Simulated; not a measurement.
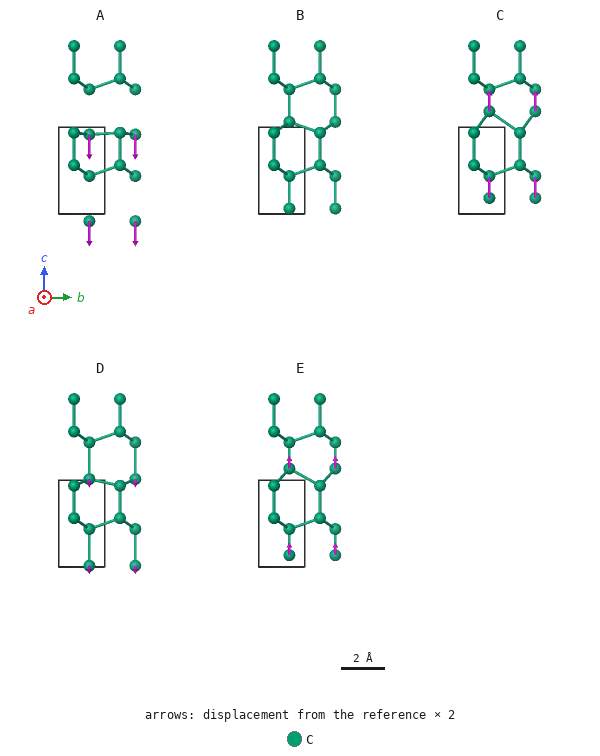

A crystal of C (P6_3/mmc): a C atom (one in each cell of 4 atoms) is moved towards the nearest copy of atom 3 (C) at 1.544 Å, all else fixed. Style: ball-and-stick. Shown: the cell of the calculation, repeated 2 × 2 × 2 with one cell outlined, along the a axis. Purple arrows: displacements from the reference.

All numbers below come from DFT PBE, scalar-relativistic, plane waves, PAW. Set-up: plane-wave cutoff 420 eV; k-point mesh 12 × 12 × 6; occupations gaussian; smearing width 0.05 eV; no spin polarisation. Energies (free energies at the smearing named) are counted from the cell as listed in its source, which wasn't relaxed.

### Order these geometries by energy, lowest first.

Lowest first: B (the displacement 0.00 Å, 0.00 eV/cell), D (the displacement −0.20 Å, 0.85 eV/cell), E (the displacement 0.30 Å, 2.90 eV/cell), A (the displacement −0.60 Å, 5.11 eV/cell), C (the displacement 0.50 Å, 10.24 eV/cell). Over the whole scan: the lowest computed point lies at the displacement 0.00 Å (0.00 eV/cell). At the ends of the scan the energy is 5.11 eV/cell (−0.60 Å) and 17.27 eV/cell (0.60 Å). A fit over the points gives a curvature at zero of about 50 eV/Å². The well is lopsided: at ±0.60 Å the energy is 3.4 times higher on the positive side. At the highest point the shortest interatomic distance is 0.94 Å, against 1.54 Å in the reference. The distortion takes the space group from P6_3/mmc to P3m1. The band gap on the mesh, 3.39 eV in the reference, closes at −0.60 Å, −0.40 Å, 0.30 Å, 0.40 Å, 0.50 Å, 0.60 Å.

Run times: 10 of the runs behind this (PBE single point; inputs of 4 atoms) took 1.1 to 2.1 s of wall time each (median 1.5 s), on 2 threads of Arm Neoverse V1 or Intel Xeon Platinum 8175M (Skylake/Cascade Lake). Launch command: `dft run input.yaml --threads 2 --pin off --max-ram 5120MiB --backend cpu --events-out ev --progress --plain --runs-dir out`. The hosts were shared with other jobs. The program was a development build.
